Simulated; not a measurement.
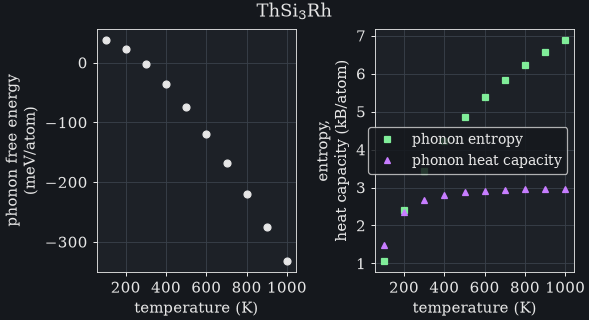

Figure. Phonon free energy, phonon entropy and phonon heat capacity against temperature for ThSi₃Rh, space group I4mm (No. 107).

The phonon free energy falls from 38 meV/atom at temperature 100 K to −333 meV/atom at 1000 K. The phonon entropy rises from 1.053 kB/atom at temperature 100 K to 6.893 kB/atom at 1000 K. The phonon heat capacity rises from 1.493 kB/atom at temperature 100 K to 2.968 kB/atom at 1000 K. The zero point phonon energy is 41.6 meV/atom.

Computed with an electronic-structure code: plane-wave density functional theory, PAW datasets, Gaussian smearing 0.05 eV: harmonic lattice thermodynamics at fixed volume from displacements in the supercell given; kB is Boltzmann's constant. Level: PBEsol, no spin polarisation.

PAW set soft_2; wave cutoff 420 eV; symmetry use detected; k mesh of unit cell 10×10×10; supercell (2, 2, 2).

Cell as given: a = 5.651 Å, b = 5.651 Å, c = 5.651 Å, α = 135.95°, β = 135.95°, γ = 64.05°; 5 atoms.

Caveats: a metal or a gap under 0.1 eV, low and unstable modes depend on mesh and smearing.

Input of the run:
```
crystal:
  lattice:
    - [-2.1189497332, 2.1189497332, 4.790976965]
    - [2.1189497332, -2.1189497332, 4.790976965]
    - [2.1189497332, 2.1189497332, -4.790976965]
  atoms:
    - { symbol: Rh, position: [0.6549070527, 0.6549070527, 0.0] }
    - { symbol: Si, position: [0.4096728471, 0.4096728471, 0.0] }
    - { symbol: Si, position: [0.2639988671, 0.7639988671, 0.5] }
    - { symbol: Si, position: [0.7639988671, 0.2639988671, 0.5] }
    - { symbol: Th, position: [1.0014223762, 1.0014223762, 0.0] }
basis:
  ecutwfc: 420
  ecutrho_ratio: 4
kpoints:
  mp_grid: { grid: [10, 10, 10] }
hamiltonian:
  xc: pbesol
scf:
  occupations: { method: gaussian, width: 0.05 }
output: {}
phonons:
  method: fd
  supercell: [2, 2, 2]
  qpath:
    path:
      - [[0.0, 0.0, 0.0], [0.0, 0.0, 0.5], [0.25, 0.25, 0.25], [0.0, 0.5, 0.0], [0.0, 0.0, 0.0], [0.5, 0.5, -0.5], [0.29890274, 0.70109726, -0.29890274]]
      - [[-0.29890274, 0.29890274, 0.29890274], [0.0, 0.0, 0.0]]
      - [[0.0, 0.0, 0.5], [-0.09780547, 0.09780547, 0.5]]
      - [[0.5, 0.5, -0.09780547], [0.5, 0.5, -0.5]]
    npoints: 6
  temperatures: { t_min: 0, t_max: 1000, t_step: 100 }
```

Run as:
```bash
dft run input.yaml --threads 4 --pin off --max-ram 8192MiB --backend cpu --events-out ev --progress --plain --runs-dir out
```

Timing: the PBEsol phonon run behind this took 40 min of wall time on 4 threads of Arm Neoverse V1, with a peak memory of 6.2 GiB. The host was shared, and the program was a development build.
